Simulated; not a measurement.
**MoW: 5 runs along one coordinate**

System: MoW (2 atoms in the cell).
Method: Kohn-Sham DFT of a periodic cell, PBE, built-in PAW, no spin polarisation.

The 5 runs differ only in the geometry, by an even scaling of the cell at fixed fractional positions. The structure derives from a Materials Project entry.

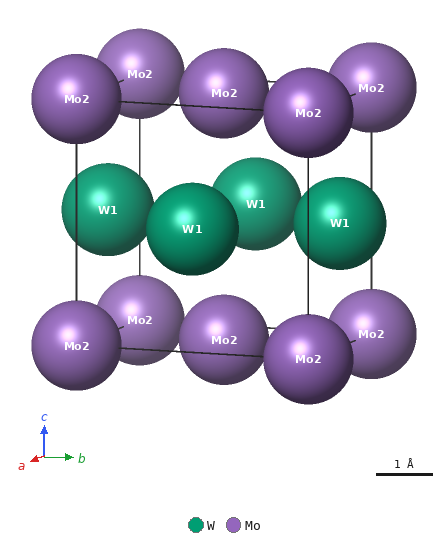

Figure 1. The structure of run 3 (spheres-only view of the cell 2 times as large as that of the calculation, set on its symmetry axes, seen slightly off an axis; atoms are numbered from 1 in the order of the input).

**Input of run 3**
```yaml
crystal:
  lattice:
    - [1.5792827, -2.23429939, 0.0]
    - [1.5792827, 2.23429939, 0.0]
    - [0.0, 0.0, 4.48659404]
  atoms:
    - { symbol: W, position: [0.5, 0.5, 0.5] }
    - { symbol: Mo, position: [0.0, 0.0, 0.0] }
hamiltonian:
  xc: pbe
  pseudopotentials: { kind: paw }
kpoints:
  mp_grid: { grid: [10, 10, 6] }
scf:
  occupations: { method: fermi_dirac, width: 0.05 }
output:
  forces: true
  stress: true
  eigenvalues: true
```

Command:
```bash
dft run input.yaml --threads 2 --pin off --max-ram 5120MiB --backend cpu --events-out ev --progress --plain --runs-dir out
```

Lattice vectors (Å) and fractional positions of run 3:
```
   1.579283   -2.234299    0.000000
   1.579283    2.234299    0.000000
   0.000000    0.000000    4.486594
W   0.500000  0.500000  0.500000
Mo  0.000000  0.000000  0.000000
```

Run 4 differs from it as follows:
```diff
-    - [1.5792827, -2.23429939, 0.0]
-    - [1.5792827, 2.23429939, 0.0]
-    - [0.0, 0.0, 4.48659404]
+    - [1.5897418306, -2.2490965059, 0.0]
+    - [1.5897418306, 2.2490965059, 0.0]
+    - [0.0, 0.0, 4.5163074492]
```

**Results, with one run withheld**

| run | volume per atom (Å³) | free energy per atom, from the lowest run given (meV) | pressure (GPa) |
| --- | --- | --- | --- |
| 1 | 15.198 | 35.05 | 15.56 |
| 2 | 15.515 | 11.13 | 8.76 |
| 3 | 15.831 | 0.00 | 2.61 |
| 4 | 16.148 | ? | ? |
| 5 | 16.465 | 11.21 | −7.92 |

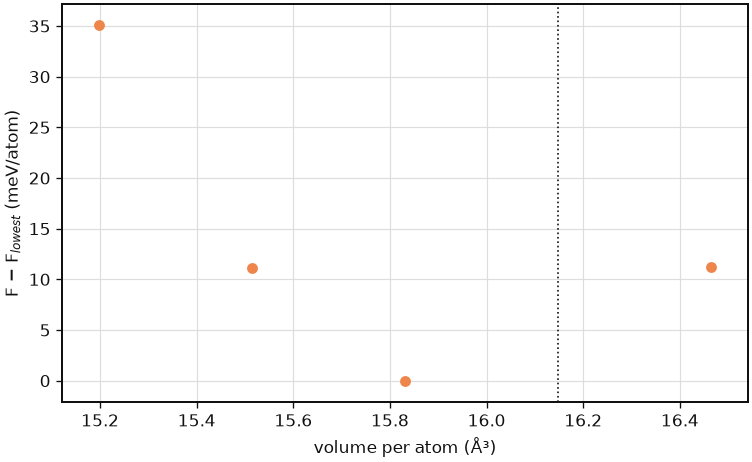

Figure 2. Free energy per atom of the runs given; the dotted line marks run 4.

What should run 4 give?

A quadratic polynomial in V^(−2/3) (the Birch–Murnaghan form), fitted to the 4 runs given, misses them by under 0.01 meV per atom. With x = V^(−2/3) − 0.15921 Å⁻², it reads F = 1.9376 + 3988.9 x + 1.2688e+06 x² (meV per atom). At run 4 it gives 0.37 meV per atom, and the run itself gives 0.40. The slope of the fit gives a pressure −dF/dV of −2.92 GPa there, and the run prints −2.93 GPa. The fit has its minimum at 15.977 Å³ per atom, where V d²F/dV² gives 281 GPa. Cell shape and fractional positions are held, so this is the stiffness under even scaling; the relaxed bulk modulus wasn't computed.

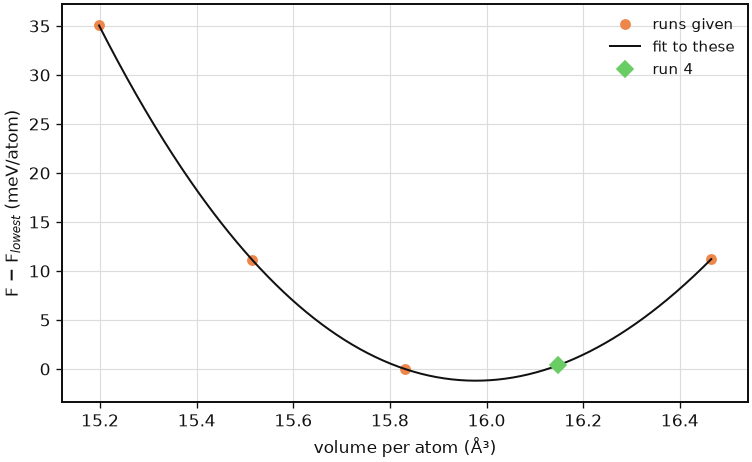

Figure 3. The fit and the withheld run.

**Output, shortened to warnings, some set-up lines, iterations and results (run 4)**
```
Basis set: ecut = 420 eV, 633 PW (Γ), exchange–correlation on 40×40×64 points (8 copies of the dense FFT grid, shifted against one another)
Symmetry: 8 space group operations
k-points: 124 of 600
Initial density: superposition of atomic densities (neutral atoms: chi_scale 0, normalization atom), corrected by the library's trained network
[...]
SCF iter   1: F=—  HF=-15340.835475 eV  |F-HF|=—  |Δ(HF+E_count)|=         —  Δρ=4.03e-3  dr2=1.26e-2  ethr=1.77e-3  ⟨swp⟩=5.3  Hψ=9752  notcnv=0
SCF iter   2: F=—  HF=-15340.835827 eV  |F-HF|=—  |Δ(HF+E_count)|=   3.52e-4  Δρ=3.13e-3  dr2=9.52e-3  ethr=4.50e-5  ⟨swp⟩=1.5  Hψ=3407  notcnv=0
SCF iter   3: F=—  HF=-15340.834790 eV  |F-HF|=—  |Δ(HF+E_count)|=   1.04e-3  Δρ=5.95e-4  dr2=5.61e-5  ethr=3.40e-5  ⟨swp⟩=1.5  Hψ=2338  notcnv=0
SCF iter   4: F=—  HF=-15340.834775 eV  |F-HF|=—  |Δ(HF+E_count)|=   1.44e-5  Δρ=1.57e-4  dr2=5.76e-6  ethr=2.00e-7  ⟨swp⟩=2.0  Hψ=3848  notcnv=0
SCF iter   5: F=—  HF=-15340.834776 eV  |F-HF|=—  |Δ(HF+E_count)|=   9.39e-7  Δρ=4.61e-5  dr2=6.23e-7  ethr=2.06e-8  ⟨swp⟩=2.0  Hψ=2942  notcnv=0
SCF iter   6: F=-15340.834776 eV  HF=-15340.834776 eV  |F-HF|=3.09e-9  |Δ(HF+E_count)|=   3.39e-8  Δρ=7.11e-6  dr2=1.10e-8  ethr=3.57e-10  ⟨swp⟩=5.5  Hψ=9201  notcnv=0
SCF 1 converged in 6 iterations: F = -15340.834776 eV  dr2 = 1.10e-8
SCF converged after 6 iterations
Free energy (F): -15340.834776 eV
Harris-Foulkes:  -15340.834776 eV  (|F-HF|=3.09e-9)
Internal energy: -15340.822991 eV  (E = F + TS)
E sigma→0 (E₀):  -15340.828884 eV
Entropy (-TS):   -0.011785 eV (-5.893 meV/atom)
Fermi energy:    21.272140 eV
--- Per-component energies (eV) ---
  E_band       = -153.335466
  E_kinetic    = 888.802145
  E_local      = -1418.126951  (includes V_loc(G=0)·N_el)
  E_nonlocal   = 142.643720
  E_hartree    = 484.434604
  E_xc         = -449.899964
  E_vxc        = -467.100878  (∫ρ·V_xc dr)
  E_paw        = -11763.395028  (= ΣΔE_a)
  E_vpaw       = -268.420984  (= ΣTr[D̂ρ^β])
  E_aug_tail   = -0.000023  (compensation charges beyond the density's cutoff)
  E_ewald      = -3225.281494
  E_smearing   = -0.011785  (= −TS)
  E_closure    = 0.000000  (closes the sum)
  Σ components = -15340.834776   (vs F -15340.834776, Δ=0.00e0)
--- Forces (eV/Å), atoms counted from 1 ---
  atom   1  W      0.00000000     0.00000000     0.00000000
  atom   2  Mo     0.00000000     0.00000000     0.00000000
  max |Σ_I F_I| component: 6.51e-30 eV/Å
--- Stress (GPa, compression-positive) ---
       -2.025576       0.000000       0.000000
        0.000000      -3.001495       0.000000
        0.000000       0.000000      -3.757066
  P = ⅓ Tr σ = -2.9280 GPa (-29.280 kbar)
```

Notes: Spin–orbit coupling is left out, which matters for W.

Timing: 5 timed runs behind this (PBE single point; inputs of 2 atoms) took 1.8 to 2 s of wall time each (median 1.9 s), on 2 threads of Arm Neoverse V1. The hosts were shared, so the times are rough. The program was a development build.
